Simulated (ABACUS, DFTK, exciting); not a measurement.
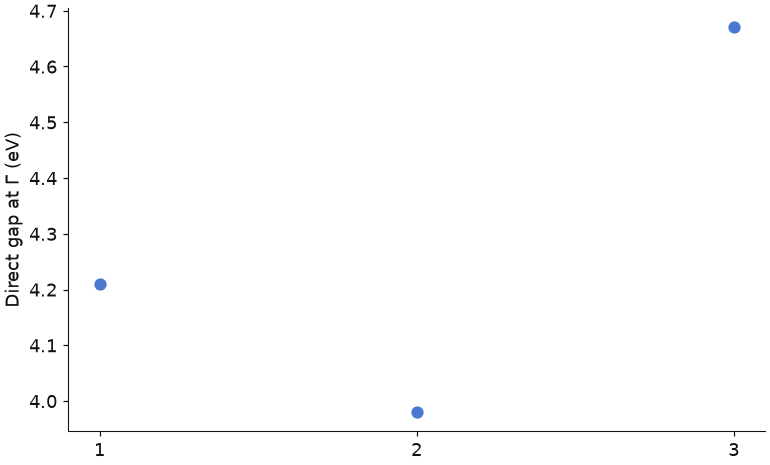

Direct gap at Γ, by several methods on one cell of rocksalt BaO, space group Fm-3m, 2 atoms in the primitive cell; cubic a = 5.500 Å. All runs are without spin-orbit coupling and carry no moments. The smallest gap is indirect or lies off these points.

### Which column is which method? They are LDA, PBE and r2SCAN.

1 is PBE; 2 is LDA; 3 is r2SCAN.

```
method   program  Γ (eV)
   LDA  exciting    3.98
   PBE      DFTK    4.21
r2SCAN    ABACUS    4.67
```

Settings. LDA: all-electron LAPW+lo, shipped species files, valence relativity iora*, 8×8×8 k mesh, Gaussian smearing of 0.1 eV (exciting sodium). PBE: SG15 1.2 (PBE), 8×8×8 k mesh, 952 eV cutoff, Fermi-Dirac smearing of 0.05 eV (DFTK). r2SCAN: SG15 ONCV 1.2 PBE, 5×5×5 k mesh, 1320 eV cutoff, Fermi-Dirac smearing of 0.05 eV (ABACUS 3.10.1).

The runs come from different programs and meshes, which adds differences of its own. Spin-orbit coupling is left out, which matters for Ba. LDA, GGA and most meta-GGA functionals understate gaps. r2SCAN: the potentials were made for another functional. Over all k points computed the smallest gap is 1.83 eV in LDA, 1.98 eV in PBE and 2.58 eV in r2SCAN, and a mesh with an odd division can miss a smaller one.

Wall-clock times with 2 atoms in the input: r2SCAN band structure in ABACUS, 15 s on 4 MPI ranks of Intel Xeon 6975P-C (Granite Rapids). The hosts were shared with other jobs.
